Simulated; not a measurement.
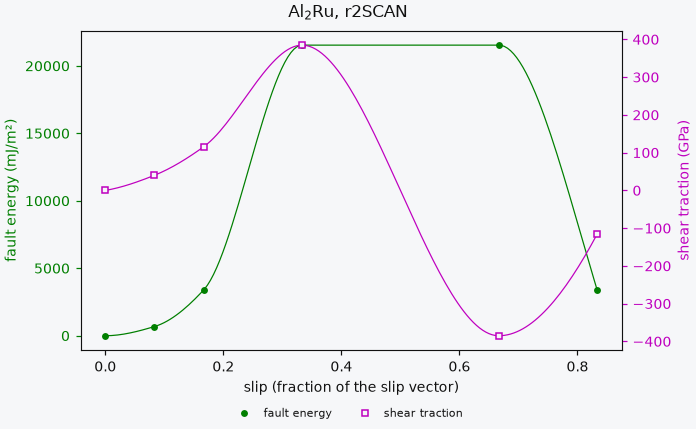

Calculation: rigid slide of a crystal across a plane by tilting cell vector c, one fault a cell, unrelaxed, by plane-wave density functional theory with PAW datasets, free energies less that of the undisturbed cell; scalar-relativistic. Level: r2SCAN, no spin polarisation.

- wave cutoff: 500 eV
- k mesh: 15×15×3
- occupations: Gaussian
- smearing width: 0.15 eV
- k shift: (0, 0, 0) (mesh steps)
- start: relaxed
- height of the cut: 0 (fraction of cell vector c)
- slip vector: (1, -1) (multiples of cell vectors a and b)

The given structure:
```yaml
crystal:
  lattice:
    - [-3.12182, 0.00000, 0.00000]
    - [0.00000, -3.12182, 0.00000]
    - [0.00000, 0.00000, 16.88997]
  atoms:
    - { symbol: Al, position: [0.00000, 0.00000, 0.11930] }
    - { symbol: Al, position: [0.50000, 0.50000, 0.86930] }
    - { symbol: Al, position: [0.00000, 0.00000, 0.61930] }
    - { symbol: Al, position: [0.50000, 0.50000, 0.36930] }
    - { symbol: Al, position: [0.50000, 0.50000, 0.21020] }
    - { symbol: Al, position: [0.00000, 0.00000, 0.96020] }
    - { symbol: Al, position: [0.50000, 0.50000, 0.71020] }
    - { symbol: Al, position: [0.00000, 0.00000, 0.46020] }
    - { symbol: Ru, position: [0.00000, 0.00000, 0.28975] }
    - { symbol: Ru, position: [0.50000, 0.50000, 0.03975] }
    - { symbol: Ru, position: [0.00000, 0.00000, 0.78975] }
    - { symbol: Ru, position: [0.50000, 0.50000, 0.53975] }
```

**Figure.** Fault energy and shear traction against slip for Al₂Ru, space group I4/mmm (No. 139).

The points at slip 0.6667 and 0.8333 follow from computed ones by symmetry.

The highest fault energy among the points, a lower bound to the barrier to rigid slip along this vector, is 21500 mJ/m² at slip 0.333; no local minimum, hence no metastable fault, shows among the points. The shear traction goes from 0 GPa at slip 0.0000 to −116 GPa at 0.8333, not monotonically, with a high of 385 GPa at 0.3333 and a low of −385 GPa at 0.6667.

Caveats: atoms far too close at some points of the scan.

Run times: 4 of the runs behind this (r2SCAN single point; inputs of 12 atoms) took 32 s to 2.2 min of wall time each, on 2 threads of virtual AMD Turin (Zen 5). Launch command: `dft run input.yaml --threads 2 --pin off --max-ram 5120MiB --backend cpu --events-out ev --progress --plain --runs-dir out`. The hosts were shared, and the program was a development build.
